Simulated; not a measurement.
**Single-point calculation of GaN (part 2 of 2)**

GaN (slab, 20 atoms in the cell); DFT PBE, scalar-relativistic, plane waves, PAW, no spin polarisation; cutoff 420 eV, 9×9×1 k-mesh, Gaussian smearing of 0.05 eV. The structure derives from an entry of the Crystallography Open Database. It belongs to a series of runs on one base structure; here: repeats removed: -2.

Geometry of the input (Å; fractional positions):
```
3.2184  0.0000  0.0000
-1.6092  2.7872  0.0000
0.0000  0.0000  39.2399
N  0.3333  0.6667  0.1911
Ga 0.6667  0.3333  0.2076
N  0.6667  0.3333  0.2579
Ga 0.3333  0.6667  0.2744
N  0.3333  0.6667  0.3247
Ga 0.6667  0.3333  0.3412
N  0.6667  0.3333  0.3916
Ga 0.3333  0.6667  0.4080
N  0.3333  0.6667  0.4584
Ga 0.6667  0.3333  0.4748
N  0.6667  0.3333  0.5252
Ga 0.3333  0.6667  0.5416
N  0.3333  0.6667  0.5920
Ga 0.6667  0.3333  0.6084
N  0.6667  0.3333  0.6588
Ga 0.3333  0.6667  0.6753
N  0.3333  0.6667  0.7256
Ga 0.6667  0.3333  0.7421
N  0.6667  0.3333  0.7924
Ga 0.3333  0.6667  0.8089
```

### Output, continued
```
--- Per-component energies (eV) ---
  E_band       = -1076.052789
  E_kinetic    = 2455.240372
  E_local      = -258260.218129  (includes V_loc(G=0)·N_el)
  E_nonlocal   = 4742.156545
  E_hartree    = 127846.549363
  E_xc         = -1281.586657
  E_vxc        = -1332.566413  (∫ρ·V_xc dr)
  E_paw        = -21201.429985  (= ΣΔE_a)
  E_vpaw       = -4371.683281  (= ΣTr[D̂ρ^β])
  E_aug_tail   = 0.000514  (compensation charges beyond the density's cutoff)
  E_efield     = 0.006503  (sawtooth field / dipole correction)
  E_vefield    = -2.100693  (∫n·V_field dr)
  E_ewald      = 104023.572423
  E_smearing   = -0.022787  (= −TS)
  E_closure    = 0.000000  (closes the sum)
  Σ components = -41675.731838   (vs F -41675.731838, Δ=0.00e0)
--- Forces (eV/Å), atoms counted from 1 ---
  atom   1  N      0.00000000    -0.00000000     1.45402656
  atom   2  Ga    -0.00000000     0.00000000    -1.84929652
  atom   3  N      0.00000000     0.00000000     0.68207095
  atom   4  Ga     0.00000000    -0.00000000    -0.42171458
  atom   5  N      0.00000000    -0.00000000     0.26470958
  atom   6  Ga     0.00000000     0.00000000    -0.22885171
  atom   7  N      0.00000000     0.00000000     0.21625042
  atom   8  Ga    -0.00000000    -0.00000000    -0.21054681
  atom   9  N     -0.00000000    -0.00000000     0.21173936
  atom  10  Ga     0.00000000     0.00000000    -0.21213232
  atom  11  N      0.00000000     0.00000000     0.21374517
  atom  12  Ga     0.00000000    -0.00000000    -0.21612753
  atom  13  N      0.00000000    -0.00000000     0.21851822
  atom  14  Ga     0.00000000     0.00000000    -0.22466216
  atom  15  N      0.00000000     0.00000000     0.22775589
  atom  16  Ga    -0.00000000    -0.00000000    -0.25164070
  atom  17  N      0.00000000    -0.00000000     0.20552939
  atom  18  Ga    -0.00000000     0.00000000    -0.50833111
  atom  19  N      0.00000000     0.00000000     0.24858943
  atom  20  Ga     0.00000000    -0.00000000     0.18047035
  max |Σ_I F_I| component: 1.02e-4 eV/Å
--- Stress (GPa, compression-positive) ---
       -0.400016       0.000000       0.000000
        0.000000      -0.400016      -0.000000
        0.000000       0.000000       0.713903
  P = ⅓ Tr σ = -0.0287 GPa (-0.287 kbar)
--- Band table (eV; the first three rows and the last of 12) ---
  k-point 0: bands = ["-12.5344", "-12.1581", "-11.9001", "-11.6750", "-11.4656", "-11.2596", "-11.0427", "-10.7952", "-10.6997", "-10.6997", "-10.5957", "-10.5283", "-10.5283", "-10.4635", "-10.3286", "-10.3286", "-10.1060", "-10.1060", "-10.0669", "-10.0669", "-10.0439", "-9.8611", "-9.8611", "-9.8296", "-9.8296", "-9.7138", "-9.6543", "-9.6543", "-9.6154", "-9.6154", "-9.4535", "-9.4535", "-9.4368", "-9.4097", "-9.4097", "-9.3116", "-9.2555", "-9.2555", "-9.2092", "-9.2092", "-9.1885", "-9.0535", "-9.0535", "-9.0110", "-9.0110", "-8.9473", "-8.8155", "-8.8155", "-8.7786", "-8.7786", "-8.6827", "-8.5450", "-8.5450", "-8.3632", "-8.0786", "-8.0786", "-7.9385", "-7.8395", "-7.8395", "-7.0717", "-3.2654", "-2.5199", "-1.8464", "-1.0878", "-0.2523", "0.6242", "1.5146", "2.1738", "2.1738", "2.4016", "2.5732", "2.5732", "2.8530", "2.8530", "3.0874", "3.0874", "3.2985", "3.3008", "3.3008", "3.5092", "3.5092", "3.7308", "3.7308", "3.9890", "3.9890", "4.0397", "4.3232", "4.3232", "4.6888", "5.3110", "5.3110", "5.8355", "6.5354", "7.0834", "7.3083", "7.4607", "7.7117", "7.9797", "8.2600", "8.5910", "9.1081", "9.4236", "10.9260", "11.7568", "12.0252", "12.1879", "12.3695", "12.6177", "12.8647", "12.8647"]
  k-point 1: bands = ["-12.4460", "-12.0815", "-11.8278", "-11.6048", "-11.3969", "-11.1927", "-10.9800", "-10.7390", "-10.7066", "-10.6856", "-10.5626", "-10.5233", "-10.5177", "-10.4119", "-10.3096", "-10.2999", "-10.1334", "-10.1043", "-10.0649", "-10.0491", "-9.9750", "-9.8551", "-9.8451", "-9.8291", "-9.8262", "-9.6909", "-9.6397", "-9.6363", "-9.6140", "-9.5899", "-9.4539", "-9.4352", "-9.4348", "-9.4088", "-9.3513", "-9.2605", "-9.2410", "-9.2367", "-9.2300", "-9.2085", "-9.1214", "-9.0391", "-9.0349", "-9.0182", "-9.0099", "-8.8840", "-8.8238", "-8.8137", "-8.7605", "-8.7580", "-8.6022", "-8.5582", "-8.5451", "-8.2817", "-8.0584", "-8.0576", "-7.8568", "-7.8401", "-7.8391", "-6.9874", "-3.1075", "-2.3801", "-1.7361", "-1.0241", "-0.2558", "0.5175", "1.2050", "1.4732", "1.8041", "1.9592", "1.9681", "2.2396", "2.3701", "2.4080", "2.5611", "2.6601", "2.8090", "2.9017", "3.0653", "3.1197", "3.1346", "3.3332", "3.4219", "3.5631", "3.7778", "3.8326", "4.1785", "4.3229", "4.5559", "4.8822", "5.1494", "6.4814", "7.0946", "7.5975", "7.9176", "8.0425", "8.3224", "8.5982", "8.8907", "9.2269", "9.3363", "10.0089", "11.0173", "11.3637", "11.6640", "11.9232", "12.1268", "12.2731", "12.4065", "12.5521"]
  k-point 2: bands = ["-12.2513", "-11.9118", "-11.6638", "-11.4458", "-11.2403", "-11.0390", "-10.8347", "-10.6946", "-10.6585", "-10.6093", "-10.5630", "-10.5015", "-10.4316", "-10.2929", "-10.2650", "-10.2148", "-10.1346", "-10.0981", "-10.0042", "-9.9922", "-9.9161", "-9.8393", "-9.8314", "-9.7896", "-9.7413", "-9.6629", "-9.6164", "-9.5836", "-9.5737", "-9.5070", "-9.4381", "-9.4105", "-9.3829", "-9.3466", "-9.2740", "-9.2117", "-9.2100", "-9.1849", "-9.1604", "-9.1333", "-9.0596", "-9.0118", "-8.9822", "-8.9822", "-8.9089", "-8.8393", "-8.8087", "-8.7239", "-8.7140", "-8.6288", "-8.5620", "-8.5417", "-8.3644", "-8.0974", "-8.0095", "-7.9279", "-7.8694", "-7.8385", "-7.5781", "-6.7446", "-2.6987", "-2.0630", "-1.5626", "-1.0843", "-0.6270", "-0.2308", "0.0205", "0.3193", "0.5798", "0.7333", "1.0155", "1.2534", "1.4683", "1.4695", "1.7723", "1.8983", "2.0656", "2.2067", "2.4630", "2.4785", "2.6932", "2.8603", "2.9203", "3.1679", "3.2155", "3.4579", "3.6557", "3.8255", "4.6476", "4.7647", "4.8938", "7.3854", "7.8762", "8.2768", "8.6574", "8.8672", "9.0804", "9.3799", "9.7025", "9.7835", "10.0723", "10.6008", "10.7835", "10.9168", "11.1152", "11.3028", "11.5052", "11.6816", "11.8672", "12.0816"]
  k-point 11: bands = ["-11.9906", "-11.6538", "-11.4090", "-11.1968", "-10.9926", "-10.7927", "-10.6804", "-10.6033", "-10.5951", "-10.5596", "-10.4750", "-10.3884", "-10.2682", "-10.2491", "-10.1710", "-10.1134", "-10.0894", "-9.9784", "-9.9662", "-9.9076", "-9.8553", "-9.7593", "-9.7394", "-9.6929", "-9.6419", "-9.5525", "-9.5312", "-9.4870", "-9.4365", "-9.3513", "-9.3293", "-9.2865", "-9.2362", "-9.1525", "-9.1306", "-9.0884", "-9.0499", "-9.0381", "-8.9468", "-8.9287", "-8.8834", "-8.8340", "-8.6774", "-8.6732", "-8.6122", "-8.6044", "-8.5650", "-8.2993", "-8.0686", "-8.0537", "-7.9724", "-7.9041", "-7.8611", "-7.8416", "-7.6374", "-7.4376", "-7.2397", "-7.0299", "-6.6881", "-5.8437", "-2.7949", "-2.6247", "-2.2963", "-2.1126", "-1.8893", "-1.7341", "-1.6890", "-1.4718", "-1.2402", "-1.2340", "-0.9003", "-0.8683", "-0.5423", "-0.2169", "-0.0187", "0.1268", "0.4856", "0.5365", "0.8277", "0.8715", "1.2268", "1.3341", "1.4574", "1.7457", "1.9745", "2.1999", "2.2810", "2.5531", "3.0721", "4.9310", "5.8390", "8.4646", "9.1944", "9.6045", "9.7201", "9.9779", "10.2185", "10.2981", "10.5551", "10.7100", "10.8005", "11.0470", "11.1512", "11.3188", "11.5293", "11.6296", "11.8912", "11.9124", "11.9592", "12.1873"]
```

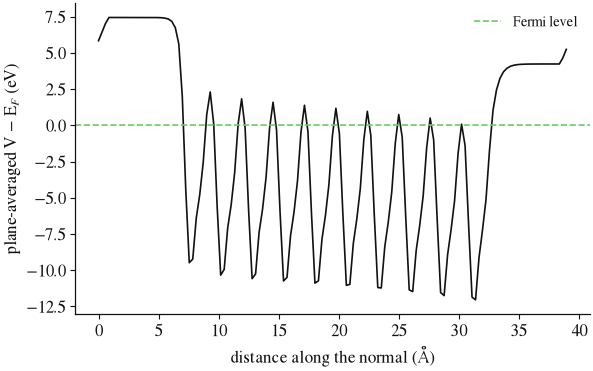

Fig. 1: Plane average of the electrostatic potential energy of an electron across the cell, from the Fermi level. The vacuum level lies 4.23 eV above the Fermi level on the upper side and 7.44 eV on the lower.

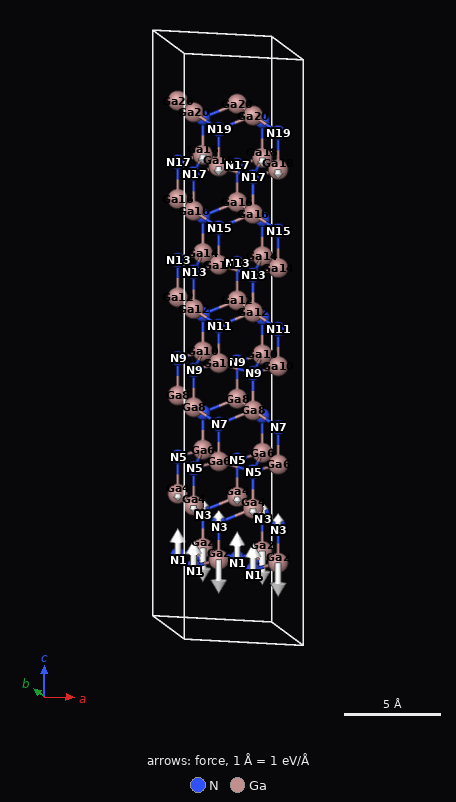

Fig. 2: Forces on the atoms as white arrows (ball-and-stick view of the 2 × 2 repeat of the cell, with the vacuum cut short, seen slightly off an axis; atoms are numbered from 1 in the order of the input). The largest act on Ga2 (1.85 eV/Å); N1 (1.45 eV/Å); N3 (0.68 eV/Å). The geometry is not a stationary point of this energy.

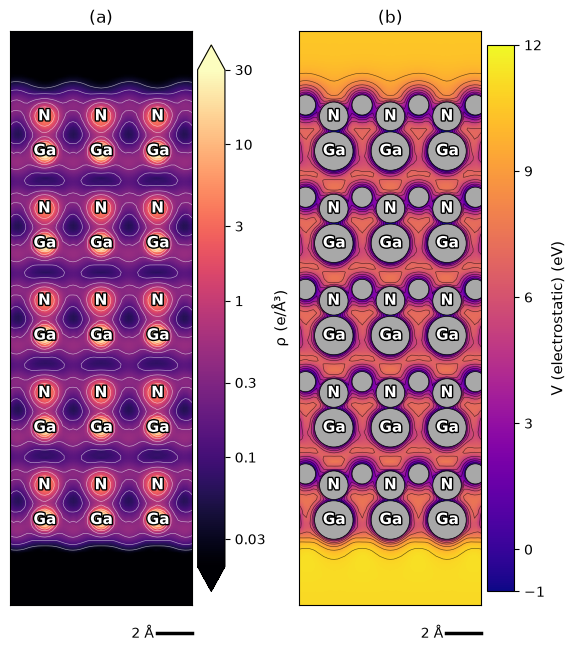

Fig. 3: (a) valence charge density (pseudo); (b) electrostatic potential energy of an electron on the (010) plane of the calculation cell, a cut from vacuum to vacuum. Grey discs, where drawn, cover atomic cores. The section cuts through Ga and N sites. Ga–N (1.98 Å): the density is about 0.68 e/Å³ at the midpoint. The density dies away to nearly zero in the vacuum. The plotted fields are those of the smooth pseudo-waves, so they aren't physical inside the PAW spheres.

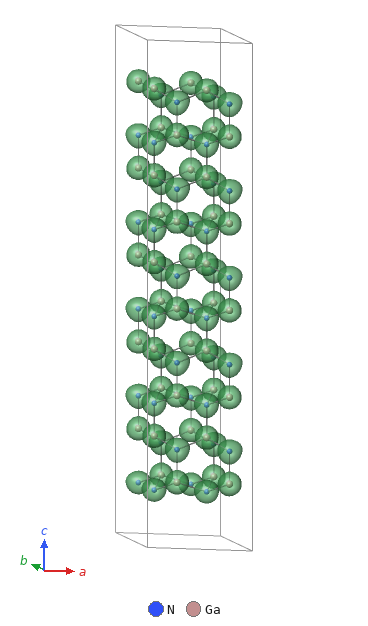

Fig. 4: Isosurface of the valence charge density (pseudo) at 1 e/Å³ (green), seen slightly off an axis. Sticks mark near contacts. At this value the density breaks into separate islands; it holds about 70 % of the electrons treated as valence (semicore included). It is pinched off along the Ga–N (1.97 Å) contacts. On the grid the lowest density along these lines, outside the cores, is 0.7 e/Å³ (Ga–N, 1.97 Å).

### Summary

| quantity | value |
| --- | --- |
| outcome | converged |
| electrons treated | 180 |
| free energy | −41675.7318 eV |
| work function, top face | 4.23 eV |
| work function, bottom face | 7.44 eV |
| Fermi energy | 4.922 eV |
| gap on the k-point mesh | none (metallic) |
| work function (upper face) | 4.23 eV |
| largest force (length of the vector) | 1.849 eV/Å |
| hardware | 1 thread of Intel Xeon @ 2.50GHz (Skylake/Cascade Lake), 192 GiB of memory available, shared host |
| wall time | 2 min |
| peak memory | 0.83 GiB |

### Notes

Warnings of the run: the exchange-correlation potential is rough where the density is thin.
